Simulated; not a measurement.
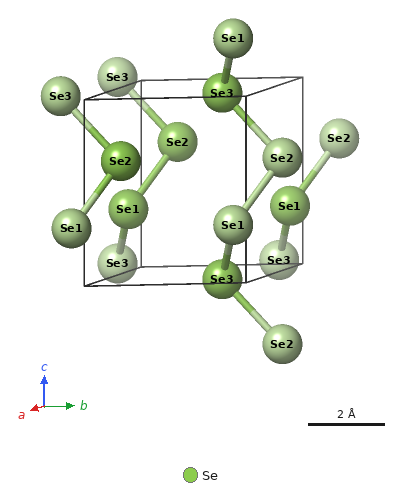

The input geometry (ball-and-stick view of the cell of the calculation, seen slightly off an axis; neighbours outside the cell are drawn fainter; atoms are numbered from 1 in the order of the input). An atom can appear more than once, as a periodic image. Near neighbours in the periodic cell (some may lie outside the picture): Se has 2 Se at 2.38 Å.

Se: field-gradient calculation

The run: field-gradient calculation of Se (P3₁21, 3 atoms in the cell). Method and program: DFT, LDA, PAW with the program's default frozen-core files, scalar-relativistic, no spin polarisation.

The structure derives from an entry of the Crystallography Open Database. It belongs to a series of runs on one base structure; here: zz strain of +1 %, PAW files. Figures and captions count atoms from 1; the log counts them from 0 in places.

**The program's output**
```
Engine: dft, aarch64-unknown-linux-gnu
Pseudopotentials: kind: paw
Pseudopotential: Se, paw, valence charge 16, recommended cutoff 420 eV (normal), Se.paw
Functional definition: SPW92
  exchange = slater_x
  correlation = pw_c
Crystal: 3 atoms, lattice volume = 82.600 Å³
Basis set: ecut = 420 eV, 1619 PW (Γ)
Bands: 29, of which v1, the nominal top of the filled ones, is band 24 counted from 1 (23 counted from 0)
Symmetry: 6 space group operations
Space group: P3121 (ITA 152), of the structure as read, at distance tolerance 4.4e-5 Å
k-points: 27 of 180 (time reversal used)
Non-local potential: Se, projectors of the file, l = 0: 2, l = 1: 2, l = 2: 3, l = 3: 1
PAW form: soft (Blöchl's): semilocal exchange-correlation on the pseudo side does not see the compensation charge
PAW frozen core: Se, regenerated for the run's functional, and the local potential with it (the file was generated under x = pbe(κ = 0.804, μ = 0.2195149727645171), c = pbe(β = 0.06672455060314922))
PAW one-centre angular grid: Se, 590 points (default); XC on 64 Gauss nodes
Initial density: superposition of atomic densities (neutral atoms: chi_scale 0, normalization atom), corrected by the library's trained network
Initial wavefunctions: pseudopotential atomic-orbital guess
Functional: x = slater, c = lda
SCF iter   1: F=—  HF=-16149.623486 eV  |F-HF|=—  |Δ(HF+E_count)|=         —  Δρ=4.90e-3  dr2=8.68e-3  ethr=1.77e-3  ⟨swp⟩=6.1  Hψ=3492  notcnv=0
preconditioner: auto → Resta (q_TF=auto, 2.492 Å⁻¹)  ε∞=3.8  [insulator: Δε(μ)=1.201 eV  Ē_g=10.307 eV  σ=0.030 eV  W_gap=1.00  n_scr=20 (ndim 8)  ℏωp=17.3 eV  f_vac=0.097  D(μ)=0.00/eV (n_scr^D=0)  ε∞_Penn≈3.8]
SCF iter   2: F=—  HF=-16149.621517 eV  |F-HF|=—  |Δ(HF+E_count)|=   1.97e-3  Δρ=2.67e-3  dr2=2.72e-3  ethr=1.81e-5  ⟨swp⟩=1.7  Hψ=1046  notcnv=0  defer=2
SCF iter   3: F=—  HF=-16149.621138 eV  |F-HF|=—  |Δ(HF+E_count)|=   3.78e-4  Δρ=2.54e-4  dr2=6.42e-5  ethr=5.66e-6  ⟨swp⟩=2.0  Hψ=1010  notcnv=0  defer=2
SCF iter   4: F=—  HF=-16149.621148 eV  |F-HF|=—  |Δ(HF+E_count)|=   9.91e-6  Δρ=7.46e-5  dr2=5.63e-6  ethr=1.34e-7  ⟨swp⟩=2.0  Hψ=1409  notcnv=0  defer=2
SCF iter   5: F=—  HF=-16149.621145 eV  |F-HF|=—  |Δ(HF+E_count)|=   2.94e-6  Δρ=2.56e-5  dr2=5.81e-7  ethr=1.17e-8  ⟨swp⟩=2.0  Hψ=1409  notcnv=0  defer=2
SCF iter   6: F=—  HF=-16149.621144 eV  |F-HF|=—  |Δ(HF+E_count)|=   7.12e-7  Δρ=1.05e-5  dr2=1.13e-7  ethr=2.08e-10  ⟨swp⟩=11.5  Hψ=7083  notcnv=0
SCF iter   7: F=-16149.621145 eV  HF=-16149.621145 eV  |F-HF|=2.58e-9  |Δ(HF+E_count)|=   6.19e-8  Δρ=3.36e-6  dr2=1.26e-8  ethr=2.08e-10  ⟨swp⟩=7.0  Hψ=4426  notcnv=0
SCF 1 converged in 7 iterations: F = -16149.621145 eV  dr2 = 1.26e-8
  greatest PAW one-centre occupation: 1.000 electrons in one spin orbital (limit 2), on the Se atom at site 0 (counted from 0), in its partial waves of l = 2
```

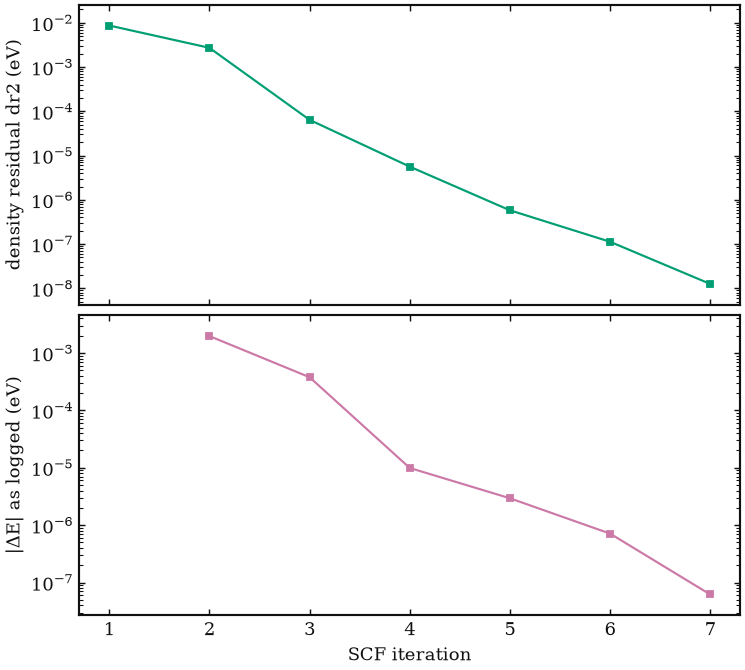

Convergence of the self-consistent field: density residual dr2 and size of the energy change against the SCF iteration. The residual falls at every step.

```
SCF converged after 7 iterations
Free energy (F): -16149.621145 eV
Harris-Foulkes:  -16149.621145 eV  (|F-HF|=2.58e-9)
Internal energy: -16149.621145 eV  (E = F + TS)
E sigma→0 (E₀):  -16149.621145 eV
Fermi energy:    6.974938 eV
--- Per-component energies (eV) ---
  E_band       = -1251.416859
  E_kinetic    = 352.641150
  E_local      = -7784.784358  (includes V_loc(G=0)·N_el)
  E_nonlocal   = -1763.416759
  E_hartree    = 3800.323671
  E_xc         = -308.568065
  E_vxc        = -292.521630  (∫ρ·V_xc dr)
  E_paw        = -5483.017576  (= ΣΔE_a)
  E_vpaw       = 636.013603  (= ΣTr[D̂ρ^β])
  E_aug_tail   = -0.001842  (compensation charges beyond the density's cutoff)
  E_ewald      = -4969.449452
  E_core_change = 6.652087  (= ΣΔE_core)
  E_smearing   = -0.000000  (= −TS)
  E_closure    = 0.000000  (closes the sum)
  Σ components = -16149.621145   (vs F -16149.621145, Δ=0.00e0)
--- Forces (eV/Å), atoms counted from 1 ---
  atom   1  Se     0.10230366     0.00000000    -0.00000000
  atom   2  Se    -0.05115183     0.08859757     0.00000000
  atom   3  Se    -0.05115183    -0.08859757     0.00000000
  max |Σ_I F_I| component: 6.94e-17 eV/Å
--- Stress (GPa, compression-positive) ---
       -2.205889       0.000000       0.000000
        0.000000      -2.205889       0.000000
        0.000000       0.000000      -1.628237
  P = ⅓ Tr σ = -2.0133 GPa (-20.133 kbar)
--- PAW observables at the nuclei: V_zz in 10²¹ V/m², potentials from the cell's mean, atoms counted from 1 ---
  atom   1  Se V_zz =   -50.884927   η = 0.3330   by run symmetry: allowed
            electrostatic potential = -4707.381750 V   contact ρ = 261649.915508 e/Å³
  atom   2  Se V_zz =   -50.884927   η = 0.3330   by run symmetry: allowed
            electrostatic potential = -4707.381750 V   contact ρ = 261649.915506 e/Å³
  atom   3  Se V_zz =   -50.884927   η = 0.3330   by run symmetry: allowed
            electrostatic potential = -4707.381750 V   contact ρ = 261649.915506 e/Å³
--- Band table (eV; the first three rows and the last of 27) ---
  k-point 0: bands = ["-41.9593", "-41.9593", "-41.9234", "-41.9171", "-41.9171", "-41.8719", "-41.7486", "-41.7437", "-41.7437", "-41.7001", "-41.7001", "-41.6969", "-41.6716", "-41.6466", "-41.6466", "-9.3353", "-5.3226", "-5.3226", "2.6492", "2.6492", "2.7536", "4.4762", "4.4762", "6.0761", "8.2058", "8.2058", "8.5631", "12.3032", "12.7986"]
  k-point 1: bands = ["-41.9704", "-41.9459", "-41.9243", "-41.9211", "-41.9105", "-41.8762", "-41.7485", "-41.7455", "-41.7419", "-41.7012", "-41.6989", "-41.6970", "-41.6695", "-41.6515", "-41.6433", "-9.1506", "-6.6015", "-4.0972", "2.1758", "2.8548", "2.9512", "4.5198", "4.7966", "5.7933", "7.9020", "7.9616", "8.2085", "13.1887", "13.1905"]
  k-point 2: bands = ["-41.9765", "-41.9345", "-41.9276", "-41.9231", "-41.9003", "-41.8872", "-41.7479", "-41.7470", "-41.7408", "-41.7019", "-41.6980", "-41.6974", "-41.6643", "-41.6577", "-41.6417", "-8.6062", "-7.7347", "-3.2653", "1.7198", "3.0651", "3.1259", "4.7623", "5.2058", "5.2549", "7.5499", "7.6796", "7.7085", "12.7042", "13.4488"]
  k-point 26: bands = ["-41.9764", "-41.9342", "-41.9274", "-41.9230", "-41.9003", "-41.8872", "-41.7481", "-41.7470", "-41.7407", "-41.7023", "-41.6979", "-41.6971", "-41.6654", "-41.6584", "-41.6402", "-8.1340", "-7.3930", "-4.3237", "0.8551", "1.2822", "1.9080", "5.0581", "5.8871", "6.3242", "7.6533", "9.0948", "9.2351", "12.9284", "14.2019"]
```

**File rho_z.tsv**
```
# z_ang	rho[e/angstrom^3]
# format = dft-planar-average/11
# lattice	4.366199949	0.000000000	0.000000000
# lattice	-2.183099974	3.781240074	0.000000000
# lattice	0.000000000	0.000000000	5.003136000
# sites	3
# site	34	0.984141468	0.000000000	1.667712000
# site	34	-0.492070734	0.852291513	3.335424000
# site	34	1.691029240	2.928948561	0.000000000
0.000000	1.199146e0
0.138976	1.048568e0
0.277952	7.297176e-1
0.416928	4.562301e-1
0.555904	3.028438e-1
0.694880	2.385426e-1
0.833856	2.224129e-1
0.972832	2.385426e-1
1.111808	3.028438e-1
1.250784	4.562301e-1
1.389760	7.297176e-1
1.528736	1.048568e0
1.667712	1.199146e0
1.806688	1.048568e0
1.945664	7.297176e-1
2.084640	4.562301e-1
2.223616	3.028438e-1
2.362592	2.385426e-1
2.501568	2.224129e-1
2.640544	2.385426e-1
2.779520	3.028438e-1
2.918496	4.562301e-1
3.057472	7.297176e-1
3.196448	1.048568e0
3.335424	1.199146e0
3.474400	1.048568e0
3.613376	7.297176e-1
3.752352	4.562301e-1
3.891328	3.028438e-1
4.030304	2.385426e-1
4.169280	2.224129e-1
4.308256	2.385426e-1
4.447232	3.028438e-1
4.586208	4.562301e-1
4.725184	7.297176e-1
4.864160	1.048568e0
```

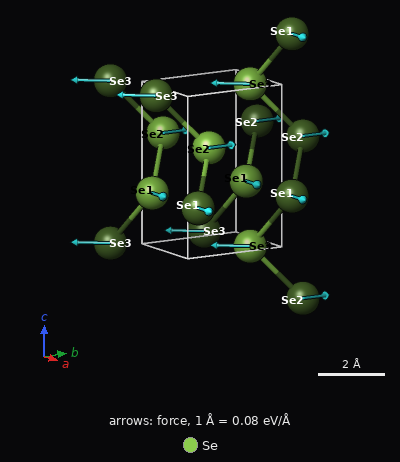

Forces on the atoms as teal arrows (ball-and-stick view of the cell of the calculation, seen slightly off an axis; neighbours outside the cell are drawn fainter; atoms are numbered from 1 in the order of the input). The largest act on all 3 Se atoms (0.10 eV/Å). The geometry is not a stationary point of this energy.

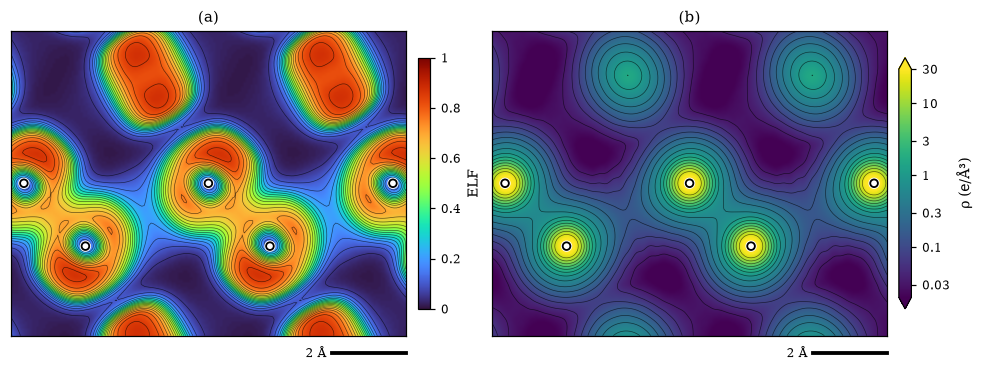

(a) ELF; (b) valence electron density on the (110) plane of the conventional cell. Circles mark the nuclei in the plane (Se). The section cuts through Se sites. Se–Se (2.38 Å): ρ is about 0.64 e/Å³ halfway; the ELF peaks at about 0.70 between the atoms. Away from the nuclei the density in this plane falls to 0.02 e/Å³ at its lowest. The plotted fields are those of the smooth pseudo-waves, so they aren't physical inside the PAW spheres.

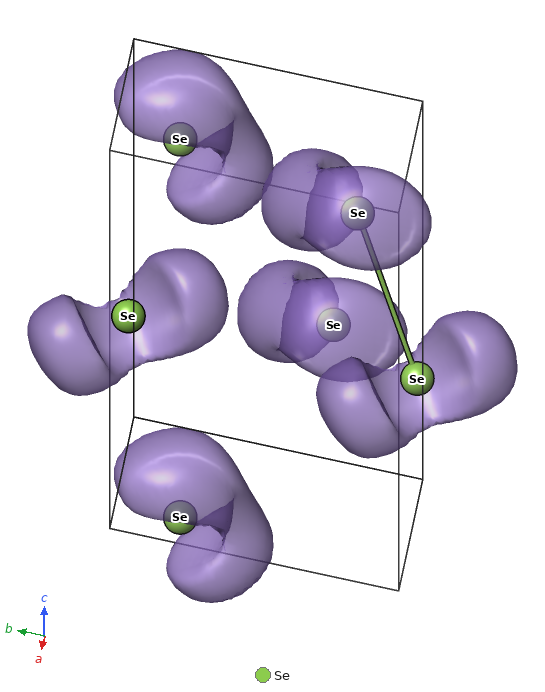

Isosurface of the electron localisation function at 0.8 (purple), seen at an oblique angle. Core shells and regions of very low density are left out. Sticks mark near contacts. The outline is the cell set on symmetry axes. Along the contacts the grid gives the following. Se–Se (2.38 Å): the ELF peaks at about 0.70 between the atoms.

This output came from the following input.

**Input**
```yaml
crystal:
  lattice:
    - [4.3661999489, 0.0, 0.0]
    - [-2.1830999745, 3.7812400738, 0.0]
    - [0.0, 0.0, 5.003136]
  atoms:
    - { symbol: Se, position: [0.2254, 0.0, 0.3333333333] }
    - { symbol: Se, position: [0.0, 0.2254, 0.6666666667] }
    - { symbol: Se, position: [0.7746, 0.7746, 0.0] }
kpoints:
  mp_grid: { grid: [6, 6, 5] }
scf:
  occupations: { method: fermi_dirac, width: 0.03 }
hamiltonian:
  xc: lda
  pseudopotentials: { kind: paw }
output:
  forces: true
  stress: true
  eigenvalues: true
  efg: { contact_densities: true }
  write_density: true
  write_potential: true
  elf: true
  volumetric_format: npy
```

Command:
```bash
dft run input.yaml --threads 1 --pin off --max-ram 4096MiB --backend cpu --events-out ev --progress --plain --runs-dir out
```

**Key numbers**

| quantity | value |
| --- | --- |
| outcome | converged |
| space group (tolerance 0.01 Å) | P3₁21 (152) |
| electrons treated | 48 |
| free energy | −16149.6211 eV |
| Fermi energy | 6.975 eV |
| gap on the k-point mesh | 1.21 eV |
| pressure | −2.01 GPa |
| field gradient V_zz (10²¹ V/m²) | Se −50.88, Se −50.88, Se −50.88 |
| largest force (length of the vector) | 0.102 eV/Å |
| hardware | 1 thread of Arm Neoverse V1, 112 GiB of memory available, shared host |
| wall time | 12 s |
| peak memory | 0.33 GiB |
